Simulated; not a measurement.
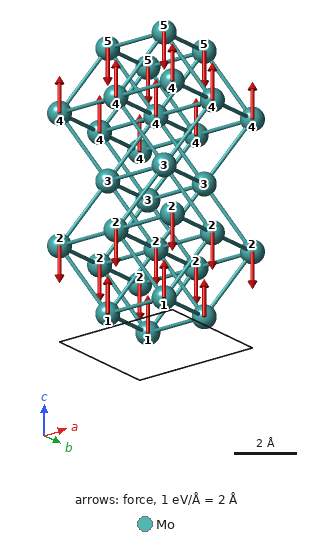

Starting geometry of a slab of composition Mo (cut from the Im-3m phase) with the computed forces as red arrows. Style: ball-and-stick. Shown: the 2 × 2 repeat of the cell, outlined in the plane, without the vacuum, from a free direction.

Case: (1 1 0) slab, atoms relaxed. The slab is the (1 1 0) face of Mo.

Level of theory: DFT PBE, scalar-relativistic, plane waves, PAW. (plane-wave cutoff 420 eV; k-point mesh 13 × 13 × 1; occupations gaussian; smearing width 0.1 eV; no spin polarisation; dipole correction; atoms relaxed in a fixed cell; force threshold 0.02 eV/Å; at most 60 steps)

### What follows when this structure is relaxed?

It isn't relaxed: the largest force vector, on Mo atoms, is 0.64 eV/Å. The final displacements follow the starting forces only in part (cosine between the two patterns 0.80). Over 3 accepted moves (5 points after the start) the energy falls by 75.0 meV per cell of the calculation. The largest force component goes from 0.64 to 0.00056 eV/Å. The line search rejected the trial step at point 1 of the run, counted from 0. 1 step only repeated the SCF at the same geometry. The largest moves relative to the structure's centre, 0.097 Å, are those of Mo1 and Mo5. Mo1 goes along the normal (+c). The lattice vectors keep their values. Near-neighbour distances that change, for instance: Mo1–Mo2 2.737 → 2.648 Å, Mo2–Mo3 2.737 → 2.748 Å. Among the angles between lasting bonds that change: Mo4–Mo5–Mo4 70.5° → 73.3°.

The PBE relaxation behind this (5 atoms in its input) took 52 s on 4 threads of Intel Xeon Platinum 8375C (Ice Lake), with a peak memory of 0.68 GiB. Launch command: `dft run input.yaml --threads 4 --pin off --max-ram 8192MiB --backend cpu --events-out ev --progress --plain --runs-dir out`. The host was shared, so the time is rough. The program was a development build.
